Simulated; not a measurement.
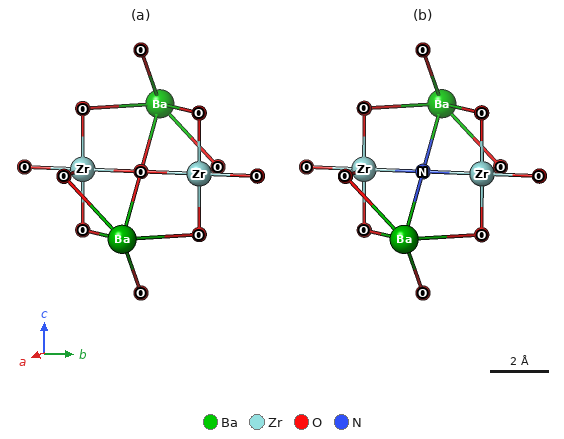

Left: perfect BaZrO3. Right: the same region with one point defect, after relaxing the atoms in a supercell of 40 sites. A ball-and-stick model of the atoms within 4.6 Å of one point, in a slice 4.2 Å thick across the line of sight, seen slightly off an axis.

Method: DFT PBE, scalar-relativistic, plane waves, PAW. (plane-wave cutoff 420 eV; k-point mesh 2 × 2 × 2; occupations gaussian; smearing width 0.01 eV; mesh shifted by (0.5, 0.5, 0.5); collinear spin) The cell is small and the k-mesh coarse, so the numbers are rough. The axes drawn are those of the host's conventional cell.

Q: What kind of defect was made?

A: An oxygen atom is replaced by nitrogen.

The charge state of the cell is 0.

Q: How does the lattice respond?

A: In the host the O atom has 2 Zr at 2.11 Å; the N atom ends with 2 Zr at 2.14 Å. Of the host's atoms, a zirconium atom moves furthest from its site, by 0.03 Å. The cell's net moment is 1.00 μB. Relaxing the atoms from the host's sites lowers the energy by 0.02 eV. At a tolerance of 0.02 Å the relaxed supercell has space group P4/mmm.

Wall time of the runs with 40 atoms in the input, where recorded: PBE single point, 5.3 s on 4 threads of Arm Neoverse V1; PBE relaxation, 36 s on 4 threads of Intel Xeon Platinum 8259CL (Skylake/Cascade Lake). This isn't a like-for-like benchmark. The machines were shared with other jobs. The program was a development build.
